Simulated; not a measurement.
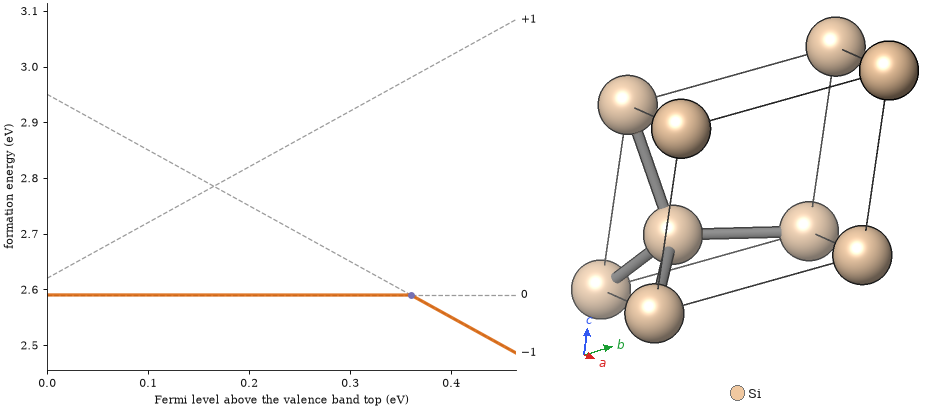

Calculation: charge states of a point defect in a periodic supercell, each relaxed, energies over the elements' standard states with the Fermi level at the host's valence band top, point-charge and potential alignment terms added, no band filling term, levels over that top; plane waves with PAW datasets; energies extrapolated to zero smearing. Level: PBEsol, allowed.

```
                   setting                                                  value
   host atoms in supercell                                                     32
               wave cutoff                                                 420 eV
                    k mesh                                                  3×3×3
               occupations                                               Gaussian
            smearing width                                                0.02 eV
                   k shift                                 (0, 0, 0) (mesh steps)
        start displacement                                                    0 Å
               defect kind                                           substitution
           removed element                                                     Si
             added element                                                     Mn
              defect place  (0.25, 0.25, 0.25) (fraction of the host cell vector)
                  host gap                                               0.464 eV
static dielectric xx yy zz                                  (13.29, 13.29, 13.29)
```

The given structure:
```yaml
crystal:
  lattice:
    - [0.00000, 2.71690, 2.71690]
    - [2.71690, 0.00000, 2.71690]
    - [2.71690, 2.71690, 0.00000]
  atoms:
    - { symbol: Si, position: [0.25000, 0.25000, 0.25000] }
    - { symbol: Si, position: [0.00000, 0.00000, 0.00000] }
```

**Figure.** Formation energy of each charge state against the Fermi level for substitution (removed Si, added Mn) in Si. The thick line follows the lowest charge state; the axis spans the host's computed gap. The cell is drawn beside the plot.

The stable charge changes at 0.36 eV (0/−1) above the valence band top. Of the charges run, the lowest is 0 at the valence band top, 0 at mid-gap and −1 at the conduction band bottom, 0.46 eV higher. With the Fermi level at mid-gap the formation energy is 2.6 eV against the elements' standard states.

Limits of the calculation: a crossing between the sampled k points may be missed; charged cell in a neutralising background; coarse k mesh; fractional moment from partly filled bands; narrow smearing for a metal; odd k mesh can miss points on the zone edge; potential alignment in doubt; small supercell; symmetry that the supercell leaves at the site kept.

Wall time of the runs with 32 atoms in the input: PBEsol single point, 5.3 s; PBEsol relaxation (3 runs), 45 to 77 s each. They ran on 4 threads of Arm Neoverse V2. Launch command: `dft run input.yaml --threads 4 --pin off --max-ram 6144MiB --backend cpu --events-out ev --progress --plain --runs-dir out`. This isn't a like-for-like benchmark. The machines were shared, so the times are rough. The program was a development build.
